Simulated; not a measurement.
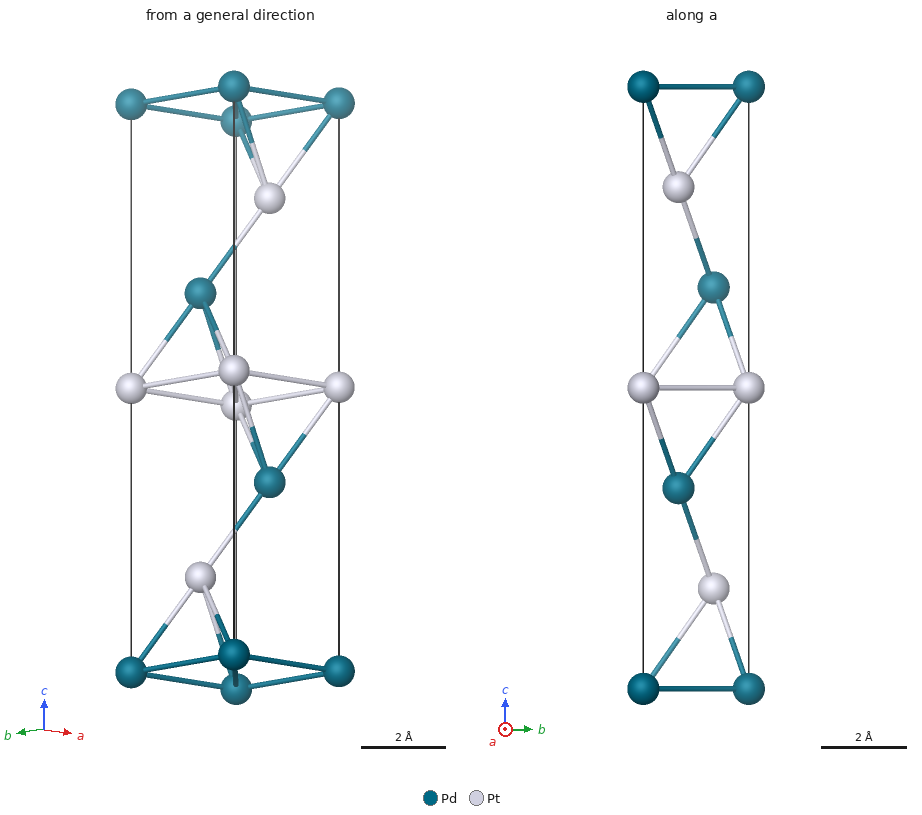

The structure above is drawn in ball-and-stick style and viewed from a general direction and along the a axis. Atoms at the boundary of the conventional unit cell (the box) are drawn once for each face, edge or corner they touch.

Unit-cell dimensions: a = 2.89 Å, b = 2.89 Å, c = 14.29 Å, α = 90.00°, β = 90.00°, γ = 120.00°.

Bond cut-offs: Pd–Pd up to 3.24 Å, Pd–Pt up to 3.26 Å, Pt–Pt up to 3.24 Å (cut-off distances).

Question: What composition does the cell have?

Answer: PdPt. The cell holds 3 Pd, 3 Pt, counting shared atoms by their share.

Question: Lattice type?

Answer: Rhombohedral (trigonal R) lattice; the crystal system is trigonal.

Question: Identify the space group.

Answer: R-3m (No. 166), with Pd on 3a and Pt on 3b.

Question: What extended units do the bonds make?

Answer: The bonds build a three-dimensional framework.

It derives from a structure listed in the Materials Project. Earlier steps of the study may have refined or changed the cell and positions. It was set up as input for a calculation with the program.

Time and hardware: the LDA single point behind this (2 atoms in its input) lasted 0.13 s of wall time on one thread (processor not recorded). Launch command: `dft run input.yaml --threads 1 --pin off --max-ram 1331MiB --backend cpu --events-out ev --progress --plain --runs-dir out`. The program was a development build.
